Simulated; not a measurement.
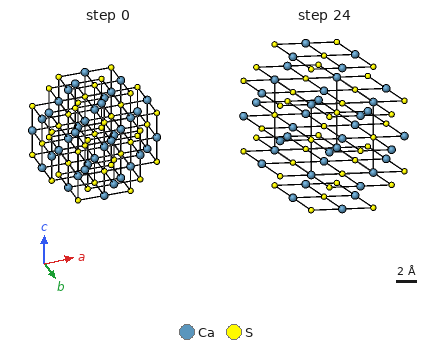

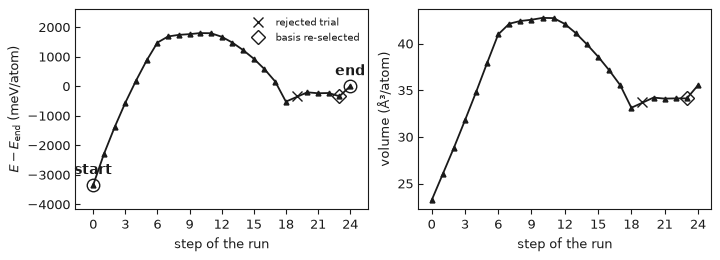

First and last geometry of a relaxation of solid CaS (set up in Fm-3m) (cell charge +2) (coarse preliminary run), with the history of the run. The picture is a ball-and-stick view of the conventional cell (4 times the calculation's cell), seen from a free direction. Lengths and directions refer to the drawn axes.

Case: input drawn at random.

The calculation used DFT PBE, scalar-relativistic, plane waves, PAW. Set-up: plane-wave cutoff 420 eV; k-point mesh 2 × 2 × 1; occupations gaussian; smearing width 0.1 eV; no spin polarisation; cell and atoms relaxed; force threshold 0.04 eV/Å; at most 30 steps.

Q: What do the curves and the structures tell?

A: The run was cut off at its time limit before the relaxation converged, so the last structure is only a point on the way. Over 22 accepted moves (24 points after the start) the energy rises by 3347 meV per atom. All forces vanish by symmetry, so only the cell relaxes. Pressure: 32.93 GPa at the start and 2.04 GPa at the end. The line search rejected the trial step at point 19 of the run, counted from 0. The SCF was repeated once at an unchanged geometry on a basis and grid sized afresh for the cell, which shifted the energy by 110 meV per atom at most. The atoms keep their places relative to the cell (all moves are under 0.005 Å). The volume changes by +53.1 %, with a = b 5.705 → 6.353 Å (+11.4 %), c 5.705 → 8.240 Å (+44.4 %), γ 90.0° → 58.7°. Some distances before and after: Ca–S 2.852 → 4.120 Å, Ca–Ca 4.034 → 3.115 Å, Ca–S 2.852 → 3.176 Å. Near contacts open: Ca–S (2.85 → 4.12 Å). Bond angles that change, for instance: S–Ca–S 90.0° → 58.7°, Ca–S–Ca 90.0° → 58.7°, S–Ca–S 90.0° → 121.3°. The space group (tolerance 0.01 Å) goes from Fm-3m (No. 225) to Immm (No. 71). The run took about 28 core-seconds on a shared host.

| step | E − E(0), meV/atom | pressure, GPa | volume, Å³/atom | note |
| --- | --- | --- | --- | --- |
| 0 | 0.00 | 32.93 | 23.207 |  |
| 1 | 1048.74 | 21.92 | 26.010 |  |
| 2 | 1957.30 | 14.77 | 28.819 |  |
| 3 | 2788.35 | 9.72 | 31.766 |  |
| 4 | 3535.49 | 6.15 | 34.784 |  |
| 5 | 4223.96 | 3.46 | 37.925 |  |
| 6 | 4826.58 | 1.41 | 40.990 |  |
| 7 | 5035.20 | 0.26 | 42.140 |  |
| 8 | 5088.60 | 0.02 | 42.430 |  |
| 9 | 5112.93 | -0.04 | 42.563 |  |
| 10 | 5149.14 | -0.12 | 42.764 |  |
| 11 | 5144.25 | -0.17 | 42.739 |  |
| 12 | 5025.45 | -0.38 | 42.116 |  |
| 13 | 4827.38 | -0.50 | 41.123 |  |
| 14 | 4574.61 | -0.54 | 39.919 |  |
| 15 | 4281.41 | -0.62 | 38.614 |  |
| 16 | 3928.52 | -0.76 | 37.155 |  |
| 17 | 3509.50 | -0.78 | 35.545 |  |
| 18 | 2827.33 | 0.55 | 33.131 |  |
| 19 | 3016.47 | 0.07 | 33.746 | rejected |
| 20 | 3143.32 | -0.06 | 34.220 |  |
| 21 | 3111.95 | 0.07 | 34.111 |  |
| 22 | 3119.42 | 0.00 | 34.137 |  |
| 23 | 3009.54 | 3.23 | 34.137 | same geometry, new basis |
| 24 | 3347.11 | 2.04 | 35.531 |  |

Limits of the set-up: the cell is charged, on a uniform background, and energies carry no finite-size correction.
